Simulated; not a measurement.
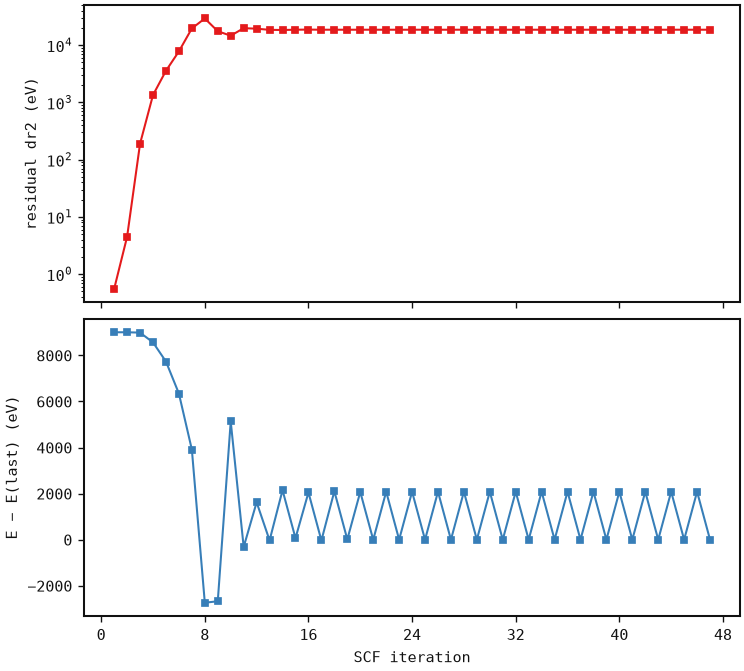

Convergence history. SCF iterations of a calculation: density residual dr2, Harris–Foulkes energy less its last value. FeBiO$_{3}$ (R3c, 10 atoms in the cell); DFT, LDA, PAW, plane waves, scalar-relativistic; cutoff 420 eV, 4×4×4 k-mesh, Gaussian smearing of 0.1 eV, no spin polarisation. Setting under test: linear mixing, beta 0.7, no preconditioner. The starting density is a sum of atomic densities corrected by a trained network.

It did not finish: the time limit cut it off after 47 iterations. The residual first climbs from 0.6. In the end the energy jumps back and forth between two values on alternate steps while the residual stays near 1.9 × 10⁴, so the iteration is locked in a two-step cycle. The residual starts near 0.6 and ends near 2 × 10⁴ eV.

Run time: the run behind this was stopped at its time limit after 4.5 min of wall time on 2 threads of Intel Xeon at 2.5 GHz (Skylake/Cascade Lake). Shared host; development build.
